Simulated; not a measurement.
**ZnSn15O32 (cell charge −1, with a compensating background) (cell with a defect): density, localisation and related maps**

Input file:

```
crystal:
  lattice:
    - [4.8265175878, -4.8283675482, -6.4763333621]
    - [4.8265175878, 4.8283675482, 6.4763333621]
    - [-4.8265175878, -4.8283675482, 6.4763333621]
  atoms:
    - { symbol: Zn, position: [0.5, 0.375, 0.375], spin: 0.143 }
    - { symbol: Sn, position: [0.5, 0.62266138, 0.62266138] }
    - { symbol: Sn, position: [0.0, 0.375, 0.875] }
    - { symbol: Sn, position: [0.0, 0.6250009395, 0.1250009395] }
    - { symbol: Sn, position: [0.0, 0.875, 0.375] }
    - { symbol: Sn, position: [0.0, 0.1249990605, 0.6249990605] }
    - { symbol: Sn, position: [0.5, 0.875, 0.875] }
    - { symbol: Sn, position: [0.5, 0.12733862, 0.12733862] }
    - { symbol: Sn, position: [0.4999995601, 0.4988129751, 0.0017077038] }
    - { symbol: Sn, position: [0.4999995601, 0.7482918563, 0.251186585] }
    - { symbol: Sn, position: [-0.003381302, 0.4993613143, 0.4993620231] }
    - { symbol: Sn, position: [-0.003381302, 0.7472566748, 0.7472573837] }
    - { symbol: Sn, position: [0.003381302, 0.0027433252, 0.0027426163] }
    - { symbol: Sn, position: [0.003381302, 0.2506386857, 0.2506379769] }
    - { symbol: Sn, position: [0.5000004399, 0.0017081437, 0.498813415] }
    - { symbol: Sn, position: [0.5000004399, 0.2511870249, 0.7482922962] }
    - { symbol: O, position: [0.4999653819, 0.1520064998, 0.3466419267], spin: 0.143 }
    - { symbol: O, position: [0.4999653819, 0.4033234553, 0.5979588822], spin: 0.143 }
    - { symbol: O, position: [0.9997696847, 0.1533120266, 0.8462328846] }
    - { symbol: O, position: [0.9997696847, 0.4035368001, 0.0964576581] }
    - { symbol: O, position: [1.0001447614, 0.6535009276, 0.3464217227] }
    - { symbol: O, position: [1.0001447614, 0.9037230386, 0.5966438337] }
    - { symbol: O, position: [0.4999598946, 0.6519993011, 0.8466228136] }
    - { symbol: O, position: [0.4999598946, 0.903337081, 0.0979605935] }
    - { symbol: O, position: [0.8087893747, 0.529365924, 0.5294234507], spin: 0.143 }
    - { symbol: O, position: [0.8076977045, 0.7799018861, 0.7799388326] }
    - { symbol: O, position: [0.30575626, 0.5293733927, 0.0263828673] }
    - { symbol: O, position: [0.3055013734, 0.7777280757, 0.2777721916] }
    - { symbol: O, position: [0.3057566493, 0.0263424831, 0.5294141662] }
    - { symbol: O, position: [0.3055013734, 0.2777291817, 0.7777732976] }
    - { symbol: O, position: [0.8040349393, 0.0269970209, 0.0270379185] }
    - { symbol: O, position: [0.8076977045, 0.2777588719, 0.2777958184] }
    - { symbol: O, position: [0.1912106253, 0.220634076, 0.2205765493], spin: 0.143 }
    - { symbol: O, position: [0.1923022955, 0.4722411281, 0.4722041816] }
    - { symbol: O, position: [0.69424374, 0.2206266073, 0.7236171327] }
    - { symbol: O, position: [0.6944986266, 0.4722708183, 0.9722267024] }
    - { symbol: O, position: [0.6942433507, 0.7236575169, 0.2205858338] }
    - { symbol: O, position: [0.6944986266, 0.9722719243, 0.4722278084] }
    - { symbol: O, position: [0.1959650607, 0.7230029791, 0.7229620815] }
    - { symbol: O, position: [0.1923022955, 0.9700981139, 0.9700611674] }
    - { symbol: O, position: [0.5000346181, 0.3466765447, 0.1520411178], spin: 0.143 }
    - { symbol: O, position: [0.5000346181, 0.5979935002, 0.4033580733], spin: 0.143 }
    - { symbol: O, position: [0.0002303153, 0.3464631999, 0.6535423419] }
    - { symbol: O, position: [0.0002303153, 0.5966879734, 0.9037671154] }
    - { symbol: O, position: [-0.0001447614, 0.8462769614, 0.1533561663] }
    - { symbol: O, position: [-0.0001447614, 0.0964990724, 0.4035782773] }
    - { symbol: O, position: [0.5000401054, 0.846662919, 0.6520394065] }
    - { symbol: O, position: [0.5000401054, 0.0980006989, 0.9033771864] }
  host:
    lattice:
      - [4.8265175878, 0.0, 0.0]
      - [0.0, 4.8283675482, 0.0]
      - [0.0, 0.0, 3.2381666811]
    atoms:
      - { symbol: Sn, position: [0.5, 0.5, 0.5] }
      - { symbol: Sn, position: [0.0, 0.0, 0.0] }
      - { symbol: O, position: [0.3064962477, 0.3066616288, 0.0] }
      - { symbol: O, position: [0.8064962477, 0.1933383712, 0.5] }
      - { symbol: O, position: [0.1935037523, 0.8066616288, 0.5] }
      - { symbol: O, position: [0.6935037523, 0.6933383712, 0.0] }
total_charge: -1
basis:
  ecutwfc: 420
  xc_grid: 2
kpoints:
  mp_grid: { grid: [2, 2, 2], shift: [0.5, 0.5, 0.5] }
hamiltonian:
  xc: pbe
scf:
  occupations: { method: gaussian, width: 0.01 }
output:
  forces: true
  stress: false
  eigenvalues: true
  populations: true
  charged_corrections:
    defect_position: [0.5, 0.375, 0.375]
    epsilon: [[14.0283, 0.0, 0.0], [0.0, 14.0284, 0.0], [0.0, 0.0, 10.8953]]
  write_density: true
  write_potential: true
  elf: true
  volumetric_format: npy
magnetization:
  spin_polarized: true
relax:
  adjacent_minimum: "off"
  f_tol: 0.025
  max_steps: 45
```

Run with:

```sh
dft run input.yaml --threads 4 --pin off --max-ram 6144MiB --backend cpu --events-out ev --progress --plain --runs-dir out
```

The fields are those of the relaxed geometry.

Spin-polarised.

The calculation used an electronic-structure code, DFT PBE, scalar-relativistic, plane waves, PAW.

Core electrons are frozen (PAW), and the valence fields are smoothed inside the atomic spheres.

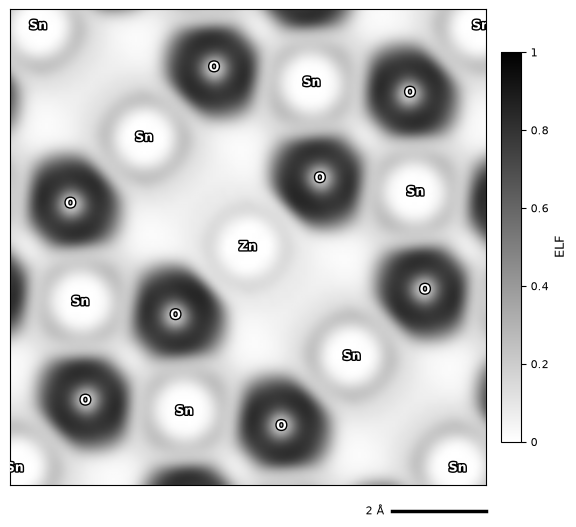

Figure 1. ELF on the (011̄) plane of the calculation cell.

Interpret the plot.

- The plane passes through Zn, Sn and O nuclei.
- Sn–O (2.05 Å): the ELF peaks at about 0.80 in the valence shell of O, 0.6 Å from its nucleus, and is about 0.25 at the midpoint; no shared electron pair shows on this line.
- Zn–O (2.11 Å): the ELF peaks at about 0.85 in the valence shell of O, 0.6 Å from its nucleus, and is about 0.15 at the midpoint: no localised pair shows between them.
- Sn–O (2.10 Å): the ELF peaks at about 0.80 in the valence shell of O, 0.6 Å from its nucleus, and is about 0.25 at the midpoint (no shared electron pair shows on this line).

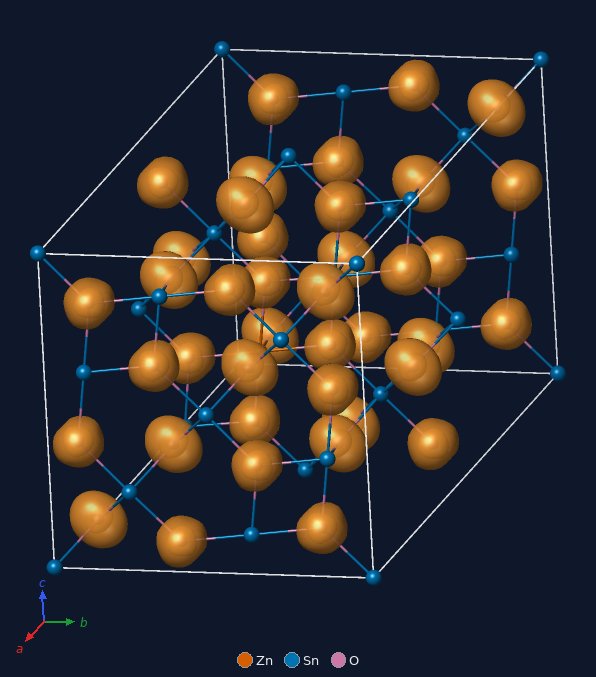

Figure 2. Isosurface of the electron localisation function at 0.75 (orange), seen at an oblique angle. Core shells and regions of very low density are left out. Sticks mark near contacts.

Describe the localisation domains.

The ELF exceeds this value in 32 regions wrapped around O (the valence shell of each), counted in one cell of 48 atoms. Any copies at cell faces, edges or corners count once. Along the contacts the grid gives the following. Zn–O (2.10 Å): the ELF peaks at about 0.85 in the valence shell of O, 0.6 Å from its nucleus, and is about 0.20 at the midpoint: no shared electron pair shows on this line.

Does the calculation make it a metal, or give it a gap?

It has no gap at the Fermi level in this calculation.

Run time: a run of the PBE relaxation behind this (48 atoms in its input) took 3.8 min (wall time) on 4 threads of Arm Neoverse V2, with a peak memory of 3.2 GiB. The machine was shared, so the time is rough. The program was a development build.
